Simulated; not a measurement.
**Geometry relaxation of FeCo3 (part 3 of 3)**

FeCo3 (Pm-3m, 4 atoms in the cell); DFT PBEsol, scalar-relativistic, plane waves, PAW, spin-polarised; cutoff 420 eV, 12×12×12 k-mesh, Gaussian smearing of 0.1 eV, collinear spins. The structure derives from a Materials Project entry.

Geometry of the input (Å; fractional positions):
```
3.5357  0.0000  0.0000
0.0000  3.5357  0.0000
0.0000  0.0000  3.5357
Fe 0.0000  0.0000  0.0000
Co 0.5000  0.5000  0.0000
Co 0.5000  0.0000  0.5000
Co 0.0000  0.5000  0.5000
```

Output, continued:
```
Per-site moments (μB) at R_I (Å): [(2.5207995359368676, 1.0172836595139565), (1.6173819067931567, 1.0172836595139565), (1.6173819067931574, 1.0172836595139565), (1.6173819067931572, 1.0172836595139565)]
Free energy (F): -19727.740661 eV
Harris-Foulkes:  -19727.740661 eV  (|F-HF|=3.64e-12)
Internal energy: -19727.720793 eV  (E = F + TS)
E sigma→0 (E₀):  -19727.730727 eV
Entropy (-TS):   -0.019869 eV (-4.967 meV/atom)
Fermi energy:    19.301954 eV
--- Per-component energies (eV) ---
  E_band       = -897.858573
  E_kinetic    = 1715.961313
  E_local      = -10387.690470  (includes V_loc(G=0)·N_el)
  E_nonlocal   = 1587.446272
  E_hartree    = 4356.377836
  E_xc         = -591.790304
  E_vxc        = -766.863232  (∫ρ·V_xc dr)
  E_paw        = -5783.322047  (= ΣΔE_a)
  E_vpaw       = -1759.469578  (= ΣTr[D̂ρ^β])
  E_aug_tail   = 0.001184  (compensation charges beyond the density's cutoff)
  E_ewald      = -10625.449035
  E_core_change = 0.744459  (= ΣΔE_core)
  E_smearing   = -0.019869  (= −TS)
  E_closure    = 0.000000  (closes the sum)
  Σ components = -19727.740661   (vs F -19727.740661, Δ=0.00e0)
--- Forces (eV/Å), atoms counted from 1 ---
  atom   1  Fe     0.00000000    -0.00000000     0.00000000
  atom   2  Co     0.00000000     0.00000000    -0.00000000
  atom   3  Co     0.00000000     0.00000000    -0.00000000
  atom   4  Co    -0.00000000    -0.00000000    -0.00000000
  max |Σ_I F_I| component: 4.94e-29 eV/Å
--- Stress (GPa, compression-positive) ---
       -0.000387      -0.000000      -0.000000
       -0.000000      -0.000387      -0.000000
       -0.000000      -0.000000      -0.000387
  P = ⅓ Tr σ = -0.0004 GPa (-0.004 kbar)
--- Band table (eV; the first three rows and the last of 168) ---
  k-point 0 ↑: bands = ["-76.3866", "-76.3251", "-76.3251", "-68.7009", "-39.8890", "-39.8890", "-39.8890", "-39.7030", "-39.7030", "-39.7030", "-39.6464", "-39.6464", "-39.6464", "-34.8758", "-34.8758", "-34.8758", "10.0828", "13.8209", "13.8209", "13.9604", "14.5751", "14.5751", "14.5751", "16.6991", "16.6991", "16.6991", "17.8310", "17.8310", "18.6300", "18.7359", "18.7359", "19.0032", "19.0032", "19.0032", "19.2382", "19.2382", "19.2382", "21.8230", "21.8230", "21.8230", "29.2567", "29.2567", "29.3774", "34.1269", "34.1269", "34.1269"]
  k-point 1 ↑: bands = ["-76.3857", "-76.3261", "-76.3252", "-68.7009", "-39.8867", "-39.8867", "-39.8852", "-39.7037", "-39.7037", "-39.7032", "-39.6504", "-39.6479", "-39.6479", "-34.8765", "-34.8759", "-34.8759", "10.1775", "13.8521", "13.8734", "14.0028", "14.6076", "14.6128", "14.6128", "16.6586", "16.7299", "16.7299", "17.7939", "17.8450", "18.5915", "18.6878", "18.7102", "18.8049", "18.8049", "19.0032", "19.1084", "19.1084", "19.2383", "21.3653", "22.1657", "22.1657", "29.2708", "29.3408", "29.8931", "33.7944", "33.7944", "33.8577"]
  k-point 2 ↑: bands = ["-76.3830", "-76.3287", "-76.3251", "-68.7009", "-39.8803", "-39.8803", "-39.8740", "-39.7058", "-39.7058", "-39.7037", "-39.6623", "-39.6520", "-39.6520", "-34.8784", "-34.8763", "-34.8763", "10.4583", "13.9179", "14.0242", "14.1375", "14.7037", "14.7266", "14.7266", "16.5411", "16.8216", "16.8216", "17.6874", "17.8861", "18.2578", "18.2578", "18.4642", "18.5484", "18.6517", "18.9130", "18.9130", "19.0035", "19.2384", "20.3123", "22.9606", "22.9606", "29.3152", "29.3757", "31.3444", "32.7513", "32.7513", "33.2039"]
  k-point 83 ↓: bands = ["-74.3785", "-74.3785", "-74.3785", "-65.7702", "-38.0673", "-37.9395", "-37.9395", "-37.9395", "-37.7373", "-37.7373", "-37.7130", "-37.7130", "-37.7130", "-32.0195", "-32.0195", "-32.0195", "14.9463", "14.9463", "14.9463", "15.0483", "18.1796", "18.1796", "18.1796", "18.3324", "18.3324", "18.3324", "18.5213", "18.5213", "18.9291", "19.0889", "19.0889", "19.0889", "20.6044", "20.6044", "20.6044", "21.0666", "21.0666", "21.0666", "21.1815", "21.1815", "27.0056", "27.0056", "27.0056", "27.2912", "40.5315", "40.5315"]
--- Relaxed structure (5 steps of the walk, 5 accepted, 2 SCFs on fresh bases) ---
  F+E_penalty+E_count = -19727.74066146 eV   max|allowed force component| = 6.817e-29 eV/Å   (the final SCF, on the basis selected at the relaxed cell)
  cell:  # Å, volume = 42.4228 Å³
    - [3.4876517528852626, -4.012354050806742e-34, -3.5308715647099323e-34]
    - [-4.012354050806742e-34, 3.4876517528852626, 1.2839532962581572e-34]
    - [-2.2469182684517753e-34, 1.2839532962581572e-34, 3.4876517528852626]
  atoms:
    - { symbol: Fe, position: [1.3881806156785056e-46, 1.063885266088251e-37, 4.964797908349132e-37] }
    - { symbol: Co, position: [0.5, 0.5, -7.092568439901586e-38] }
    - { symbol: Co, position: [0.5, 3.90091264181766e-37, 0.5] }
    - { symbol: Co, position: [-2.477118333313447e-47, 0.5, 0.5] }
--- Löwdin populations: 4 sites ---
  site symbol       q [e]    m [muB]
     0     Fe     15.7994     2.5728
     1     Co     16.7684     1.6129
     2     Co     16.7684     1.6129
     3     Co     16.7684     1.6129
  spilling = 0.013366 (of n_electrons = 67.000000)
```

Trajectory as extended XYZ (Å, eV, eV/Å), 7 frames, from step=1 to step=7:
```
4
Lattice="3.5357 0.0000 0.0000 0.0000 3.5357 0.0000 0.0000 0.0000 3.5357" Properties=species:S:1:pos:R:3:forces:R:3 step=1 energy=-19727.69124 pressure_GPa=-8.48
Fe    0.0000    0.0000    0.0000    0.0000   0.0000   0.0000
Co    1.7679    1.7679    0.0000    0.0000   0.0000   0.0000
Co    1.7679    0.0000    1.7679    0.0000   0.0000   0.0000
Co    0.0000    1.7679    1.7679    0.0000   0.0000   0.0000
4
Lattice="3.5088 0.0000 0.0000 0.0000 3.5088 0.0000 0.0000 0.0000 3.5088" Properties=species:S:1:pos:R:3:forces:R:3 step=2 energy=-19727.73170 pressure_GPa=-3.98
Fe    0.0000    0.0000    0.0000    0.0000   0.0000   0.0000
Co    1.7544    1.7544    0.0000    0.0000   0.0000   0.0000
Co    1.7544    0.0000    1.7544    0.0000   0.0000   0.0000
Co    0.0000    1.7544    1.7544    0.0000   0.0000   0.0000
4
Lattice="3.4857 0.0000 0.0000 0.0000 3.4857 0.0000 0.0000 0.0000 3.4857" Properties=species:S:1:pos:R:3:forces:R:3 step=3 energy=-19727.74225 pressure_GPa=0.45
Fe    0.0000    0.0000    0.0000    0.0000   0.0000   0.0000
Co    1.7429    1.7429    0.0000    0.0000   0.0000   0.0000
Co    1.7429    0.0000    1.7429    0.0000   0.0000   0.0000
Co    0.0000    1.7429    1.7429    0.0000   0.0000   0.0000
4
Lattice="3.4879 0.0000 0.0000 0.0000 3.4879 0.0000 0.0000 0.0000 3.4879" Properties=species:S:1:pos:R:3:forces:R:3 step=4 energy=-19727.74227 pressure_GPa=0.00
Fe    0.0000    0.0000    0.0000    0.0000   0.0000   0.0000
Co    1.7440    1.7440    0.0000    0.0000   0.0000   0.0000
Co    1.7440    0.0000    1.7440    0.0000   0.0000   0.0000
Co    0.0000    1.7440    1.7440    0.0000   0.0000   0.0000
4
Lattice="3.4879 0.0000 0.0000 0.0000 3.4879 0.0000 0.0000 0.0000 3.4879" Properties=species:S:1:pos:R:3:forces:R:3 step=5 energy=-19727.74066 pressure_GPa=-0.06
Fe    0.0000    0.0000    0.0000    0.0000   0.0000   0.0000
Co    1.7440    1.7440    0.0000    0.0000   0.0000   0.0000
Co    1.7440    0.0000    1.7440    0.0000   0.0000   0.0000
Co    0.0000    1.7440    1.7440    0.0000   0.0000   0.0000
4
Lattice="3.4877 0.0000 0.0000 0.0000 3.4877 0.0000 0.0000 0.0000 3.4877" Properties=species:S:1:pos:R:3:forces:R:3 step=6 energy=-19727.74068 pressure_GPa=-0.00
Fe    0.0000    0.0000    0.0000    0.0000   0.0000   0.0000
Co    1.7438    1.7438    0.0000    0.0000   0.0000   0.0000
Co    1.7438    0.0000    1.7438    0.0000   0.0000   0.0000
Co    0.0000    1.7438    1.7438    0.0000   0.0000   0.0000
4
Lattice="3.4877 0.0000 0.0000 0.0000 3.4877 0.0000 0.0000 0.0000 3.4877" Properties=species:S:1:pos:R:3:forces:R:3 step=7 energy=-19727.74066 pressure_GPa=-0.00
Fe    0.0000    0.0000    0.0000    0.0000   0.0000   0.0000
Co    1.7438    1.7438    0.0000    0.0000   0.0000   0.0000
Co    1.7438    0.0000    1.7438    0.0000   0.0000   0.0000
Co    0.0000    1.7438    1.7438    0.0000   0.0000   0.0000
```

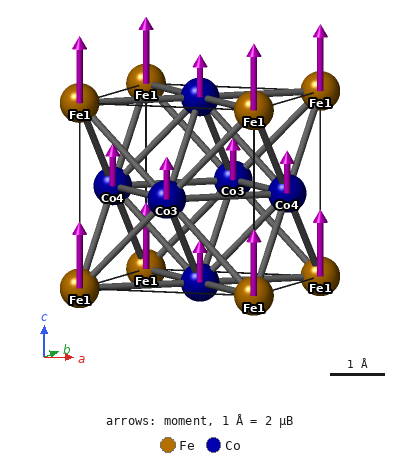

**Figure 1.** Magnetic moments of the sites as pink arrows (ball-and-stick view of the cell of the calculation, seen slightly off an axis; atoms are numbered from 1 in the order of the input); small moments hardly show. The run is collinear, so the axis drawn is arbitrary. Site moments: Fe1 (2.52 μB); all 3 Co atoms (1.62 μB). They are counted near the atoms and needn't add up to the moment of the cell.

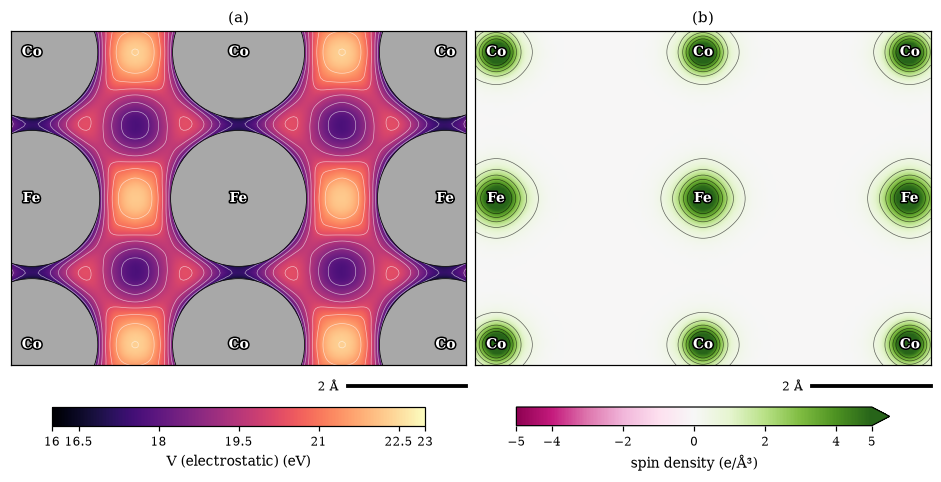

**Figure 2.** (a) electrostatic potential energy of an electron; (b) magnetisation density (up minus down) on the (110) plane of the conventional cell. Grey discs, where drawn, cover atomic cores. Atoms in the plane: Fe and Co. The cell of the calculation (4 atoms) carries 7.2 μB net. Outside the cores the potential energy rises away from the atoms and is highest about 1.7 Å from the nearest atoms; outside the discs it spans about 6 eV, and its zero is arbitrary. The fields are those of the smooth PAW valence density.

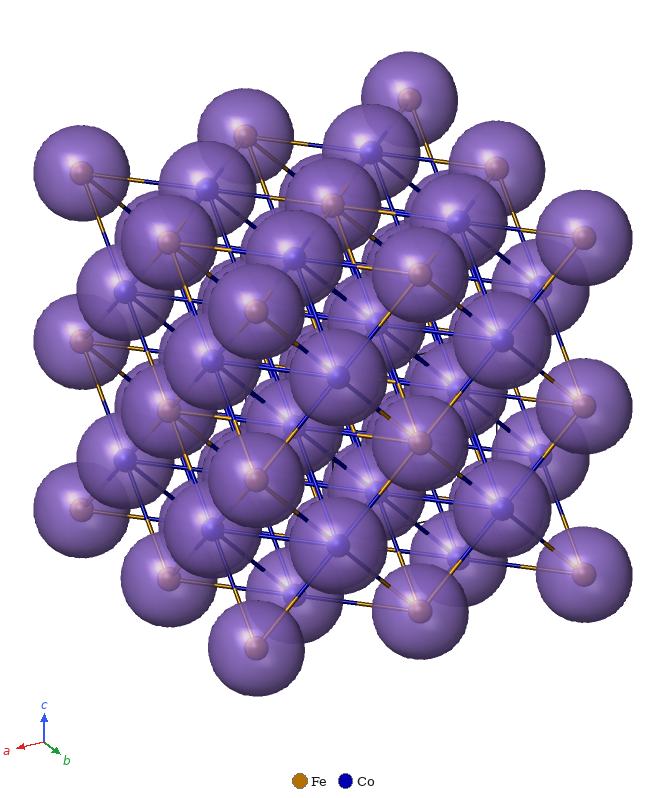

**Figure 3.** Isosurface of the valence electron density at 0.6 e/Å³ (purple), seen at an oblique angle. Sticks mark near contacts. The outline is the cell set on symmetry axes. At this value the density breaks into separate islands; it holds about 85 % of the electrons treated as valence (semicore included). It is pinched off along the Fe–Co (2.47 Å) and Co–Co (2.47 Å) contacts. On the grid the lowest density along these lines, outside the cores, is 0.36 e/Å³ (Fe–Co, 2.47 Å) and 0.36 e/Å³ (Co–Co, 2.47 Å).

Time and hardware: a run of the PBEsol cell relaxation behind this (4 atoms in its input) needed 2.1 min of wall time on one thread of AMD EPYC 7R13 (Zen 3), with a peak memory of 0.62 GiB. Command: `dft run input.yaml --threads 1 --pin off --max-ram 2560MiB --backend cpu --events-out ev --progress --plain --runs-dir out`. The host was shared with other jobs. The program was a development build.
